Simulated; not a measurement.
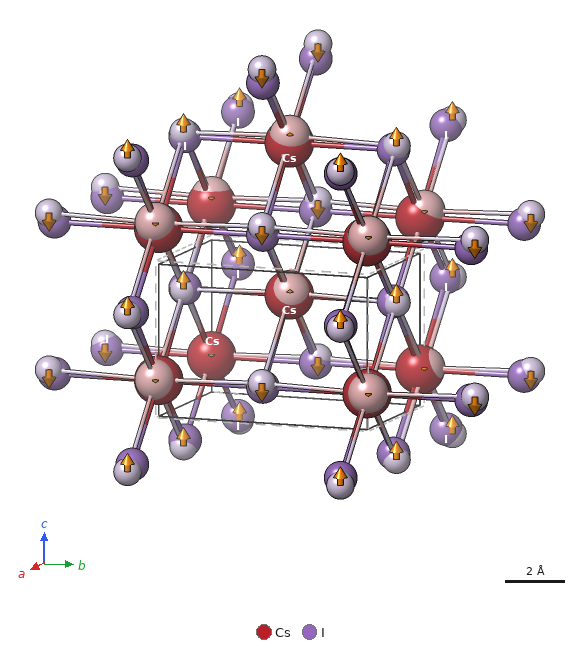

A symmetric starting cell of CsI, drawn pale, and a changed version of it, drawn solid. The orange arrows show how the atoms are displaced (without the part that the change of the cell carries along), magnified 5 times. Besides, the cell is strained by −2.1 % along b, −3.1 % along c, −5.6 % along a (volume −10.5 %). The picture is a ball-and-stick view of the cell of the calculation, repeated 1 × 1 × 2 with one cell outlined, seen slightly off an axis.

Method: DFT PBE, scalar-relativistic, plane waves, PAW. (plane-wave cutoff 420 eV; k-point mesh 4 × 4 × 4; occupations gaussian; smearing width 0.02 eV; no spin polarisation)

> How are the atoms displaced, and what does the calculation give?

Atoms are displaced by up to 0.13 Å (root mean square over those that move 0.10 Å) relative to the cell. No relaxation follows. The starting cell wasn't computed here and needn't be at equilibrium, so the pressure needn't be due to the change alone. The pressure is 1.6 GPa (not all of it need come from the change, since the unchanged cell can be under pressure at this level too). The principal stresses (compression positive) are 2.0 GPa along a, 1.9 GPa along c, 0.9 GPa along b. The largest forces, 0.23 eV/Å, act on 2 Cs atoms of the calculation's cell. The forces mostly point back along the displacements (cosine −0.82). Some distances before and after: Cs–I 3.915 → 3.627 to 3.835 Å, Cs–I 3.879 → 3.824 Å. The space group stays Pmmn (No. 59).

Cost: the PBE single point behind this (4 atoms in its input) took 16 s of wall time on one thread (processor not recorded). Launch command: `dft run input.yaml --threads 1 --pin off --max-ram 1331MiB --backend cpu --events-out ev --progress --plain --runs-dir out`. The program was a development build.
